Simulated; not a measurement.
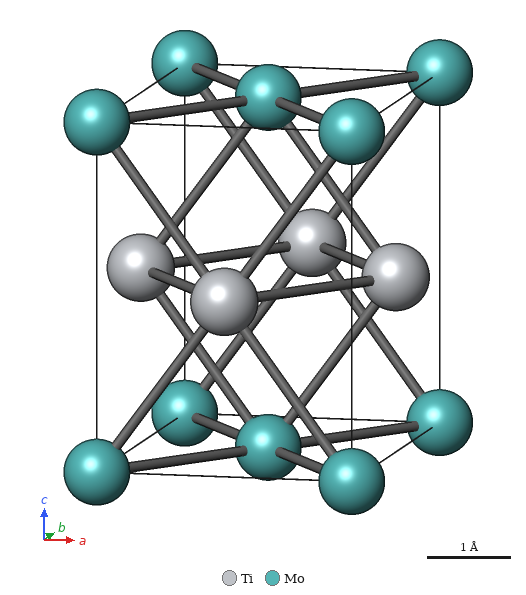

Drawn in the ball-and-stick manner and seen slightly off an axis. The lines enclose the conventional unit cell; boundary atoms appear with their images.

TiMo, space group Cmmm (No. 65), a = 3.179 Å, b = 4.667 Å, c = 4.303 Å, α = 90.00°, β = 90.00°, γ = 90.00°. Provenance: a structure listed in the Materials Project. Earlier steps of the study may have refined or changed the cell and positions. It was run through an electronic-structure code as a DFT input.

This one geometry was computed with an electronic-structure code (DFT, plane waves, PAW) at three levels of theory: r2SCAN, LDA and PBE.

Question: Which level gives the highest pressure at this volume, and what does that say about its equilibrium volume?

Answer: Highest: PBE (0.0 GPa), which points to the largest equilibrium volume. Lowest, with the smallest volume: LDA (-11.2 GPa). Levels within 0.5 GPa of each other can't be told apart.

Question: How does the band gap change with the level of theory?

Answer: All levels give a metal.

Question: Collect the results in a table.

Answer:
| level | cutoff (eV) | k-mesh of the run's cell | gap (eV) | pressure (GPa) |
| --- | --- | --- | --- | --- |
| r2SCAN | 500 | 20×20×14 | metal | -1.7 |
| LDA | 420 | 20×20×14 | metal | -11.2 |
| PBE | 420 | 20×20×14 | metal | 0.0 |

Gaps are taken on the k-mesh, the band path or extra points of each run.

Wall-clock times with 2 atoms in the input: LDA single point, 64 s; PBE single point, 94 s; r2SCAN single point, 1.8 min. They ran on one thread of Intel Xeon at 2.7 GHz. Launch command: `dft run input.yaml --threads 1 --pin off --max-ram 2560MiB --backend cpu --events-out ev --progress --plain --runs-dir out`. Each time covers all that its run computed. The hosts were shared, and the program was a development build.
